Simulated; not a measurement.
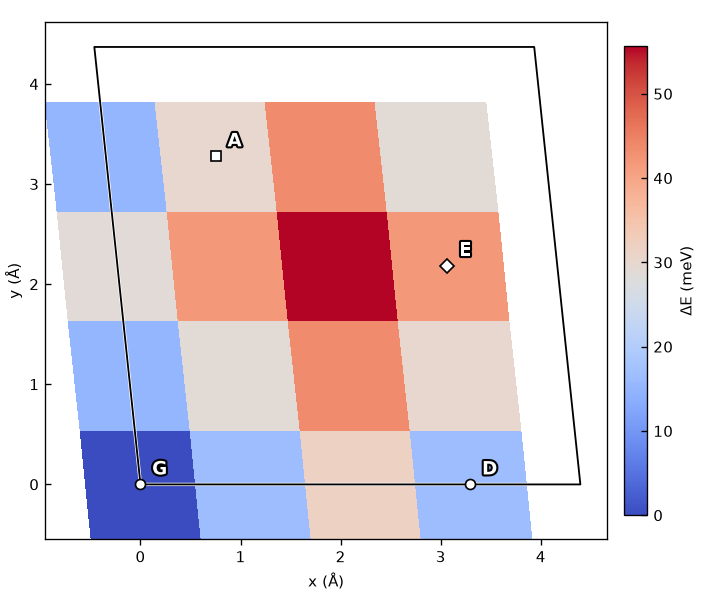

CO on a LiAg(110) slab cut from the I4_1/amd phase, its upper half relaxed before the scan (8 atoms of substrate and one adsorbate in a 1 × 1 cell). CO (O end down) is moved over the surface cell at a fixed height above a rigid substrate; the origin of the map has the adsorbate above Li7; the height is held at 3.20 Å. Places are given modulo a cell vector. The map is drawn in real space over the plane of the surface. The grid has 4 × 4 points; 10 points were computed and 6 follow by symmetry. All energies are given in meV relative to the lowest grid point. With one adsorbate in each 1 × 1 cell, its nearest image is 4.4 Å away, so neighbouring adsorbates interact. At a fixed height the lowest place need not be the adsorption site. The runs have no spin polarisation; a magnetic state may lie lower. Theory: DFT PBE+D3(BJ), scalar-relativistic, plane waves, PAW. Settings: cutoff 420 eV, k-mesh 6×6×1, gaussian smearing 0.1 eV, no spin polarisation.

In the figure: one coloured cell a grid point, the outline of one cell of the plane, lettered points.

### Is G the lowest point of the computed grid?

Yes. G, at the top site over a surface Li atom, (0/4, 0/4) of the cell vectors, has the lowest energy of the grid.

### Rank the lettered points by energy, lowest first.

G (0.0 meV), D (16.5 meV), A (30.1 meV), E (41.9 meV).

Time and hardware: the run behind this (10 atoms in its input) took 9.1 min on one thread of Arm Neoverse V1. The command was `dft run input.yaml --threads 1 --pin off --max-ram 3072MiB --backend cpu --events-out ev --progress --plain --runs-dir out`. The host was shared with other jobs. The program was a development build.
